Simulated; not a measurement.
System: TePtSe.

The calculation's input:

```
crystal:
  lattice:
    - [3.9076674072, 0.0, 0.0]
    - [-1.9538337036, 3.3841392442, 0.0]
    - [0.0, 0.0, 5.34241448]
  atoms:
    - { symbol: Pt, position: [0.3333333333, 0.6666666667, 0.99248566] }
    - { symbol: Te, position: [0.0, 0.0, 0.25261467] }
    - { symbol: Se, position: [0.6666666667, 0.3333333333, 0.75489867] }
hamiltonian:
  xc: pbe
  pseudopotentials: { kind: paw }
kpoints:
  mp_grid: { grid: [8, 8, 5] }
scf:
  occupations: { method: fermi_dirac, width: 0.05 }
output:
  forces: true
  stress: true
  eigenvalues: true
  write_density: true
  write_potential: true
  elf: true
  volumetric_format: npy
```

Launched as:

```sh
dft run input.yaml --threads 2 --pin off --max-ram 5120MiB --backend cpu --events-out ev --progress --plain --runs-dir out
```

Below, planes, directions and counts refer to the conventional cell (a = 3.91 Å, b = 3.91 Å, c = 5.34 Å, α = 90.00°, β = 90.00°, γ = 120.00°).

Space group P3m1; a cell that goes back to a database of computed crystals (as listed there, or changed since), not necessarily the ambient phase; computed pressure about 2 GPa in this cell.

Theory: Kohn-Sham DFT of a periodic cell, PBE, built-in PAW.

Question: What can the converged valence pseudo-density and electron localisation function tell about the bonding?

Answer: Pt–Se (2.59 Å): ρ at the midpoint is about 0.5 e/Å³; the ELF is about 0.45 at the midpoint.
Te–Pt (2.65 Å): ρ is about 0.53 e/Å³ halfway; the ELF is about 0.55 at the midpoint.

Question: Does the calculation make it a metal, or give it a gap?

Answer: It has no gap at the Fermi level in this calculation; for some compounds with open d or f shells that is a failure of the functional, or of the magnetic order tried, and not a property.

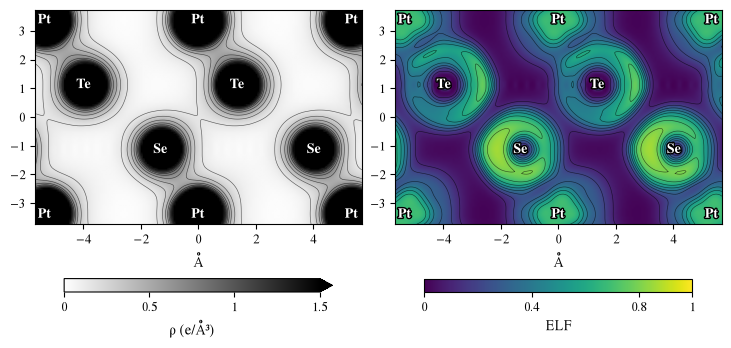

Computed valence pseudo-density and electron localisation function on the (110) plane of the conventional cell, in this order. 

The density is the valence pseudo-density of a PAW calculation; it isn't the true density close to the nuclei.

Run time: the PBE single point behind this (3 atoms in its input) took 5.8 s (wall time) on 2 threads of Intel Xeon at 2.7 GHz, with a peak memory of 0.42 GiB. The host was shared, and the program was a development build.
